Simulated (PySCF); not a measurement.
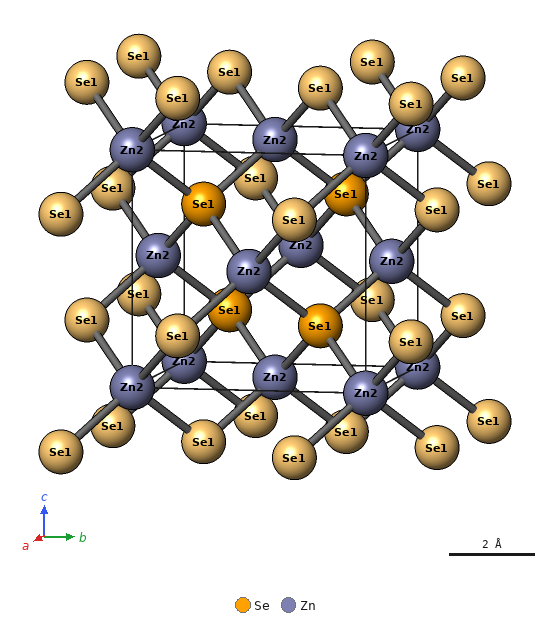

The structure (ball-and-stick view of the cell 4 times as large as that of the calculation, set on its symmetry axes, seen slightly off an axis; neighbours outside the cell are drawn fainter; atoms are numbered from 1 in the order of the input). An atom can appear more than once, as a periodic image. Near neighbours in the periodic cell (some may lie outside the picture): Se has 4 Zn at 2.45 Å; Zn has 4 Se at 2.45 Å.

Converge calculation of ZnSe

ZnSe (F-43m, 2 atoms in the cell), computed with Kohn-Sham DFT of a periodic cell in Gaussian orbitals, LDA, DZVP-MOLOPT-SR/GTH-PBE, no spin polarisation (PySCF 2.14.0).

The structure derives from an entry of the Crystallography Open Database. It belongs to a series of runs on one base structure; here: scf threshold = 1e-06.

**Output**
```
Discarded 0 diffused primitive functions, 0 contracted functions
time reversal: True
k-points in IBZ                         weights
  0:  0.000000,  0.000000,  0.000000    1/8
  1:  0.500000,  0.500000,  0.000000    3/8
  2:  0.500000,  0.500000,  0.500000    4/8

******** <class 'pyscf.pbc.scf.smearing.SmearingKsymAdaptedKRKS'> ********
method = SmearingKsymAdaptedKRKS
initial guess = minao
damping factor = 0
level_shift factor = 0
DIIS = <class 'pyscf.scf.diis.CDIIS'>
diis_start_cycle = 1
diis_space = 8
diis_damp = 0
SCF conv_tol = 1e-06
SCF conv_tol_grad = None
SCF max_cycles = 60
direct_scf = True
direct_scf_tol = 1e-13

******** PBC SCF flags ********
N kpts (BZ) = 8
N kpts (IBZ) = 3
Exchange divergence treatment (exxdiv) = ewald
    madelung (= occupied orbital energy shift) = 0.21404161592494453
    Total energy shift due to Ewald probe charge = -1/2 * Nelec*madelung = -1.92637454332
DF object = <pyscf.pbc.df.fft.FFTDF object>
XC functionals = LDA_X,LDA_C_PW
small_rho_cutoff = 0
Uniform grid, mesh = [49 49 49]
Set gradient conv threshold to 0.001
nelec by numeric integration = 18.00058138849307
init E= -69.789062544132
    sigma = 0.00183747  Optimized mu = 0.238627412877  entropy = 0.00244729221943
nelec by numeric integration = 18.000000000003762
    Total E(T) = -69.6508616437909  Free energy = -69.6508661406169  E0 = -69.6508638922039
cycle= 1 E= -69.6508616437909  delta_E= 0.138  |g|= 0.707  |ddm|= 4.35
    sigma = 0.00183747  Optimized mu = 0.231530562482  entropy = 0.108982439658
nelec by numeric integration = 18.000000000026375
    Total E(T) = -69.5926200606225  Free energy = -69.5928203125859  E0 = -69.5927201866042
cycle= 2 E= -69.5926200606225  delta_E= 0.0582  |g|= 0.852  |ddm|= 2.86
    sigma = 0.00183747  Optimized mu = 0.229884147995  entropy = 0.00205713607176
nelec by numeric integration = 18.000000000011166
    Total E(T) = -69.7144332007117  Free energy = -69.7144369806375  E0 = -69.7144350906746
cycle= 3 E= -69.7144332007117  delta_E= -0.122  |g|= 0.0286  |ddm|= 1.96
    sigma = 0.00183747  Optimized mu = 0.233135918218  entropy = 0.00400001013452
nelec by numeric integration = 18.00000000001127
    Total E(T) = -69.7145403564224  Free energy = -69.7145477063211  E0 = -69.7145440313717
cycle= 4 E= -69.7145403564224  delta_E= -0.000107  |g|= 0.0134  |ddm|= 0.117
    sigma = 0.00183747  Optimized mu = 0.232071562664  entropy = 0.00308895940063
nelec by numeric integration = 18.000000000011376
    Total E(T) = -69.7145852548971  Free energy = -69.7145909307673  E0 = -69.7145880928322
cycle= 5 E= -69.7145852548971  delta_E= -4.49e-05  |g|= 0.000549  |ddm|= 0.0426
    sigma = 0.00183747  Optimized mu = 0.232046756942  entropy = 0.00310139623999
nelec by numeric integration = 18.000000000011372
    Total E(T) = -69.7145852810931  Free energy = -69.7145909798157  E0 = -69.7145881304544
cycle= 6 E= -69.7145852810931  delta_E= -2.62e-08  |g|= 1.54e-05  |ddm|= 0.00123
    sigma = 0.00183747  Optimized mu = 0.232047755524  entropy = 0.00310199909198
nelec by numeric integration = 18.000000000011372
    Total E(T) = -69.7145852799393  Free energy = -69.7145909797696  E0 = -69.7145881298544
Extra cycle  E= -69.7145852799393  delta_E= 1.15e-09  |g|= 2.33e-05  |ddm|= 7.62e-05
converged SCF energy = -69.7145852799393
levels (eV)
k  0.0000  0.0000  0.0000   -7.390 -1.118 -1.118 -1.118 -0.775 -0.775 5.897 5.897 5.897 6.677 11.222 11.222 11.222 18.068
k  0.5000  0.5000  0.0000   -6.221 -1.091 -0.874 -0.874 -0.722 -0.578 0.739 3.538 3.538 8.332 9.056 17.041 17.041 17.092
k  0.5000  0.5000  0.5000   -6.520 -1.035 -1.035 -0.754 -0.754 -0.600 0.292 4.949 4.949 7.959 11.899 11.899 14.409 18.415
Mulliken charges [-0.01369  0.01369]
 ** Mulliken pop on meta-lowdin orthogonal AOs **
 ** Mulliken pop  **
pop of  0 Se 4s           1.82810
pop of  0 Se 5s           0.00219
pop of  0 Se 4px          1.73378
pop of  0 Se 4py          1.73378
pop of  0 Se 4pz          1.73378
pop of  0 Se 5px          0.00895
pop of  0 Se 5py          0.00895
pop of  0 Se 5pz          0.00895
pop of  0 Se 4dxy         0.00606
pop of  0 Se 4dyz         0.00606
pop of  0 Se 4dz^2        0.00367
pop of  0 Se 4dxz         0.00606
pop of  0 Se 4dx2-y2      0.00367
pop of  1 Zn 4s           0.76343
pop of  1 Zn 5s           0.00039
pop of  1 Zn 4px          0.02916
pop of  1 Zn 4py          0.02916
pop of  1 Zn 4pz          0.02916
pop of  1 Zn 5px          0.02135
pop of  1 Zn 5py          0.02135
pop of  1 Zn 5pz          0.02135
pop of  1 Zn 3dxy         1.99528
pop of  1 Zn 3dyz         1.99528
pop of  1 Zn 3dz^2        1.99465
pop of  1 Zn 3dxz         1.99528
pop of  1 Zn 3dx2-y2      1.99465
pop of  1 Zn 4dxy         0.00149
pop of  1 Zn 4dyz         0.00149
pop of  1 Zn 4dz^2        0.00078
pop of  1 Zn 4dxz         0.00149
pop of  1 Zn 4dx2-y2      0.00078
pop of  1 Zn 4f-3         0.00252
pop of  1 Zn 4f-2         0.00131
pop of  1 Zn 4f-1         0.00352
pop of  1 Zn 4f+0         0.00103
pop of  1 Zn 4f+1         0.00352
pop of  1 Zn 4f+2         0.00502
pop of  1 Zn 4f+3         0.00252
 ** Mulliken atomic charges  **
charge of    0Se =     -1.08403
charge of    1Zn =      1.08403
```

This output came from the following input.

**Input file**
```python
import json
import numpy as np
from pyscf.pbc import gto, scf, dft, df

cell = gto.Cell()
cell.basis = {'Se': 'DZVP-MOLOPT-SR-GTH-q6', 'Zn': 'DZVP-MOLOPT-SR-GTH-q12'}
cell.pseudo = {'Se': 'GTH-PBE-q6', 'Zn': 'GTH-PBE-q12'}
cell.fromfile('POSCAR', format='poscar')
cell.ke_cutoff = 192  # hartree
cell.exp_to_discard = 0.02
cell.precision = 1e-08
cell.space_group_symmetry = True
cell.symmorphic = False
cell.max_memory = 2940  # MB
cell.verbose = 4
cell.build()

res = {}
kpts = cell.make_kpts([2, 2, 2], space_group_symmetry=True, time_reversal_symmetry=True)
cell.space_group_symmetry = False  # the mesh holds the operations; no search on the supercells of the integral code
mf = dft.KRKS(cell, kpts, xc='LDA_X,LDA_C_PW')
mf = mf.multigrid_numint()
mf = mf.smearing(sigma=0.00183747, method='fermi')  # hartree
mf.conv_tol = 1e-06
mf.max_cycle = 60

mf.kernel()
res.update(converged=bool(mf.converged), e_tot=mf.e_tot, nelec=cell.nelectron, nao=cell.nao, mesh=list(map(int, cell.mesh)), a=cell.lattice_vectors().tolist(), coords=cell.atom_coords().tolist(),
           mo_energy=[np.real(x).tolist() for x in mf.mo_energy], mo_occ=[np.real(x).tolist() for x in mf.mo_occ])
res.update(e_free=mf.e_free, e_zero=mf.e_zero)
res.update(kpts=kpts.kpts_scaled_ibz.tolist(), weights=kpts.weights_ibz.tolist())
res['parts'] = {k: float(np.real(v)) for k, v in mf.scf_summary.items() if np.isscalar(v)}
json.dump(res, open('results.json', 'w'))
if not mf.converged:
    raise SystemExit('SCF not converged')

print('levels (eV)')
for i, kp in enumerate(res['kpts'][:40]):
    print('k %7.4f %7.4f %7.4f  ' % tuple(kp), ' '.join('%.3f' % (x * 27.211386) for x in res['mo_energy'][i][:14]))

mf = mf.to_khf()  # unfold to the whole mesh
kpts = mf.kpts
# Mulliken populations
dm, s = np.asarray(mf.make_rdm1()), np.asarray(mf.get_ovlp())
sites = cell.aoslice_by_atom()[:, 2:]
tot = np.einsum('kij,kji->i', dm, s).real / len(kpts)
res['mulliken'] = [cell.atom_charge(i) - tot[a0:a1].sum() for i, (a0, a1) in enumerate(sites)]
print('Mulliken charges', np.round(res['mulliken'], 5))
res['meta_lowdin'] = mf.mulliken_meta()[1].tolist()
res['done'] = True
json.dump(res, open('results.json', 'w'))
```

**File POSCAR**
```
ZnSe
1.0
    0.0000000000      2.8338000000      2.8338000000
    2.8338000000      0.0000000000      2.8338000000
    2.8338000000      2.8338000000      0.0000000000
Se Zn
1 1
Direct
    0.7500000000      0.7500000000      0.7500000000
    0.0000000000      0.0000000000      0.0000000000
```

Launch command:
```bash
OMP_NUM_THREADS=2 python -u run.py > log
```

**Summary**

- outcome: converged
- space group (tolerance 0.01 Å): F-43m (216)
- electrons treated: 18
- free energy: −1897.0307 eV
- total energy: −1897.0305 eV
- Fermi energy: 6.314 eV
- gap on the k-point mesh: 0.78 eV
- hardware: 2 threads of Arm Neoverse V1, 24 GiB of memory available, shared host
- wall time: 3 min (CPU time 5.9 min)
- peak memory: 0.42 GiB

**Remarks**

Points of doubt noted for this run: coarse mesh. The mesh needn't hold the band edges, so the true gap of this method can differ. The k-point mesh may be coarse for a cell of this size, so the results may not be converged.
